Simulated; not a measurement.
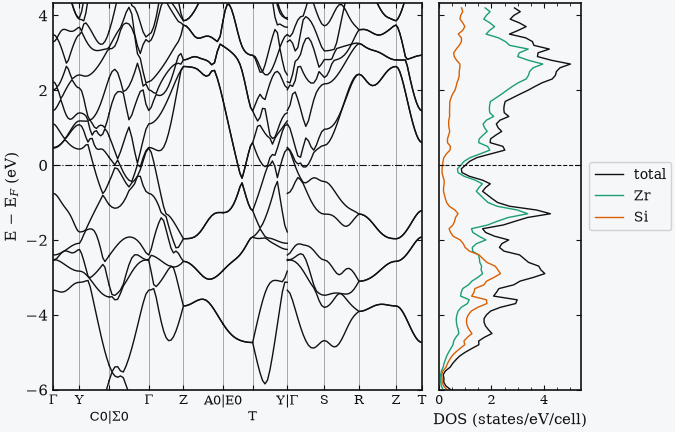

Band structure and density of states. Energies are counted from the Fermi level. The partial curves are projected on Löwdin-orthogonalised atomic shells.

The input:

```
crystal:
  lattice:
    - [1.885639949, -4.9789449834, 0.0]
    - [1.885639949, 4.9789449834, 0.0]
    - [0.0, 0.0, 3.7726850522]
  atoms:
    - { symbol: Zr, position: [0.8548956626, 0.1451043374, 0.25] }
    - { symbol: Zr, position: [0.1451043374, 0.8548956626, 0.75] }
    - { symbol: Si, position: [0.5785317538, 0.4214682462, 0.25] }
    - { symbol: Si, position: [0.4214682462, 0.5785317538, 0.75] }
basis:
  ecutwfc: 420
kpoints:
  mp_grid: { grid: [14, 14, 12] }
  band_path:
    path:
      - [[0.0, 0.0, 0.0], [-0.5, 0.5, 0.0], [-0.28585774, 0.71414226, 0.0]]
      - [[0.28585774, 0.28585774, 0.0], [0.0, 0.0, 0.0], [0.0, 0.0, 0.5], [0.28585774, 0.28585774, 0.5]]
      - [[-0.28585774, 0.71414226, 0.5], [-0.5, 0.5, 0.5], [-0.5, 0.5, 0.0]]
      - [[0.0, 0.0, 0.0], [0.0, 0.5, 0.0], [0.0, 0.5, 0.5], [0.0, 0.0, 0.5], [-0.5, 0.5, 0.5]]
    npoints: 14
hamiltonian:
  xc: lda
scf:
  occupations: { method: gaussian, width: 0.1 }
  n_extra_bands: 10
output:
  forces: true
  stress: true
  eigenvalues: true
  populations: true
  dos: { projected: true, de: 0.02, nscf_kmesh: { grid: [17, 17, 15] } }
  bader: true
  write_density: true
  write_potential: true
  elf: true
  volumetric_format: npy
```

Command:
```bash
dft run input.yaml --threads 1 --pin off --max-ram 2560MiB --backend cpu --events-out ev --progress --plain --runs-dir out
```

### Does this material conduct, going by its bands?

A metal: 3 bands cross the Fermi level along this path.

### What is the density of states at the Fermi level?

The density of states at the Fermi level isn't well fixed here: it changes fast, and within 0.3 eV it runs from 0.85 to 2 per eV and cell.

### Which levels at Γ lie nearest to the Fermi level?

At Γ the nearest levels lie 0.76 eV below and 0.45 eV above the Fermi level.

The cell is at −7 GPa in this functional.

Time and hardware: the LDA single point behind this (4 atoms in its input) took 50 s on one thread of AMD EPYC 9R45 (Zen 5), with a peak memory of 1.1 GiB. The host was shared with other jobs. The program was a development build.
